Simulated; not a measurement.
Read the following structure.

```yaml
crystal:
  lattice:
    - [1.91970, -1.91970, 0.00000]
    - [1.91970, 0.00000, -1.91970]
    - [10.27688, 10.27688, 10.27688]
  atoms:
    - { symbol: Ir, position: [0.66667, 0.66667, 0.18867] }
    - { symbol: Ir, position: [0.00000, 0.00000, 0.81133] }
    - { symbol: Ir, position: [0.33333, 0.33333, 0.31320] }
    - { symbol: Ir, position: [0.66667, 0.66667, 0.56227] }
    - { symbol: Ir, position: [0.00000, 0.00000, 0.43773] }
    - { symbol: Ir, position: [0.33333, 0.33333, 0.68680] }
```

Question: Summarise the structure in words.

Answer: The element is iridium. The cell holds six atoms. Ir takes three kinds of site: two a cell with nine Ir at 2.71 Å; two a cell with twelve Ir in a cuboctahedral arrangement at 2.71 Å; two a cell with twelve Ir in a cuboctahedral arrangement at 2.71 Å. The contacts within bonding distance build Ir layers parallel to (001).

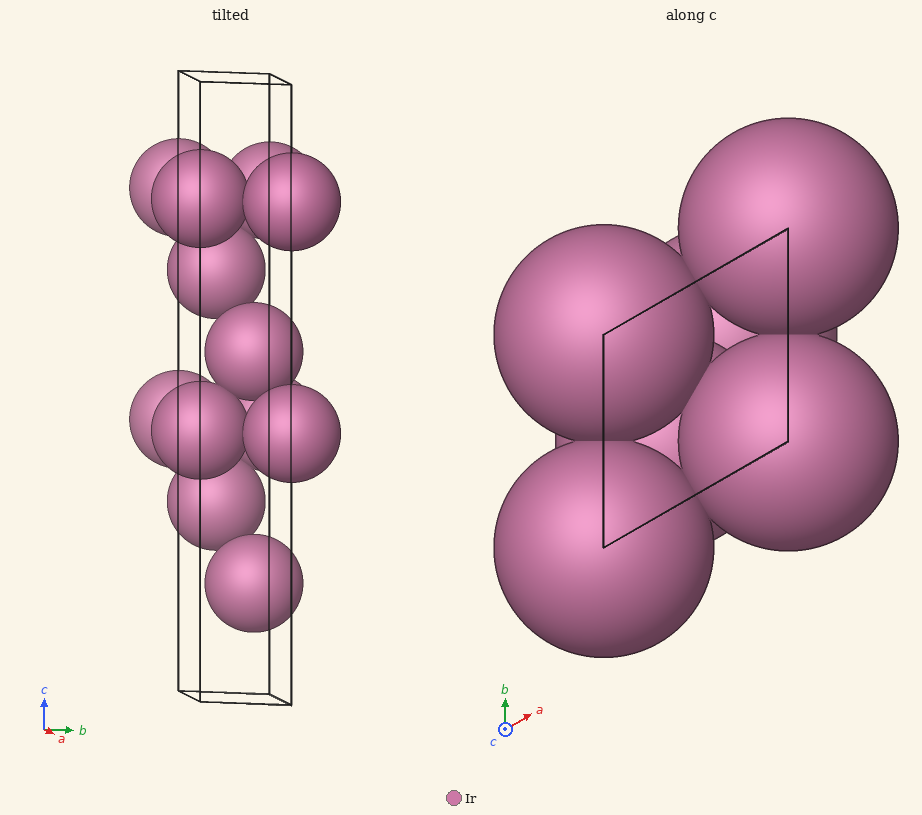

We look at a space-filling model of the crystal slightly off an axis and along the c axis. The lines enclose the simulation cell; boundary atoms appear with their images.

Its origin is a structure as deposited in the Crystallography Open Database. The crystal was then opened or pressed together across a cut. The program was used for an electronic-structure calculation on it.

Time and hardware: the PBE single point behind this (6 atoms in its input) took 44 s of wall time on 2 threads of virtual AMD Turin (Zen 5), with a peak memory of 0.98 GiB. Launch command: `dft run input.yaml --threads 2 --pin off --max-ram 5120MiB --backend cpu --events-out ev --progress --plain --runs-dir out`. The host was shared with other jobs. The program was a development build.
